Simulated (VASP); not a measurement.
System: cubic perovskite-type CsPbCl₃, space group Pm-3m (No. 221), 5 atoms in the cell. The cell is scaled uniformly. Level of theory: PBE, VASP PAW PBE potentials, release 64 (Pb_d, Cs_sv, Cl), no spin polarisation, no spin-orbit coupling, 4×4×4 k mesh, 520 eV cutoff; code VASP.

At a = 5.740 Å the lowest conduction levels at the points plotted lie 2.22 eV (R), 2.73 eV (M), 3.15 eV (X) and 3.68 eV (Γ) above the valence top at R.

Q: How does each level move from a = 5.663 Å to a = 5.816 Å?

A: R rises by 0.28 eV, M rises by 0.19 eV, X rises by 0.12 eV and Γ rises by 0.36 eV. Straight lines against ln V have slopes of +3.5 eV at R, +2.4 eV at M, +1.4 eV at X and +4.4 eV at Γ. The lowest is the one at R, over the whole range, so among these points the gap stays direct.

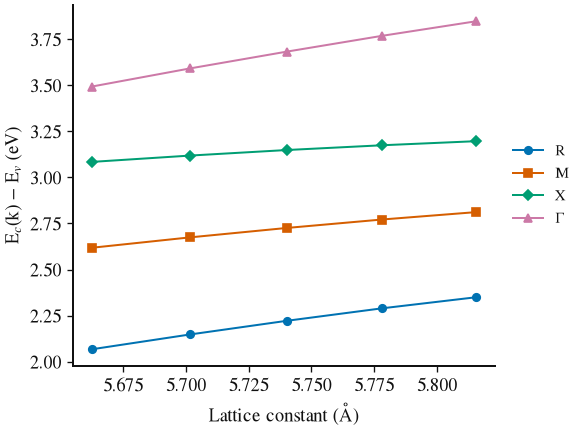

Lowest conduction level at each named k point, counted from the valence-band top at R.

| cell | R (eV) | M (eV) | X (eV) | Γ (eV) | pressure (GPa) |
| --- | --- | --- | --- | --- | --- |
| a = 5.663 Å | 2.07 | 2.62 | 3.08 | 3.49 | 0.9 |
| a = 5.702 Å | 2.15 | 2.67 | 3.12 | 3.59 | 0.4 |
| a = 5.740 Å | 2.22 | 2.73 | 3.15 | 3.68 | 0.0 |
| a = 5.778 Å | 2.29 | 2.77 | 3.17 | 3.77 | −0.5 |
| a = 5.816 Å | 2.35 | 2.81 | 3.20 | 3.85 | −0.8 |

Spin-orbit coupling is left out, which matters for Pb. CsPbCl3 is cubic only at high temperature; at room temperature it is distorted.

Run times: 5 timed runs behind this (PBE equation of state; inputs of 5 atoms) took 23 to 30 s of wall time each (median 27 s), on 2 MPI ranks of Intel Xeon Platinum 8259CL (Skylake/Cascade Lake). Launch command: `mpirun -np 2 vasp_std > vasp.out`. The hosts were shared with other jobs, which can slow a run.
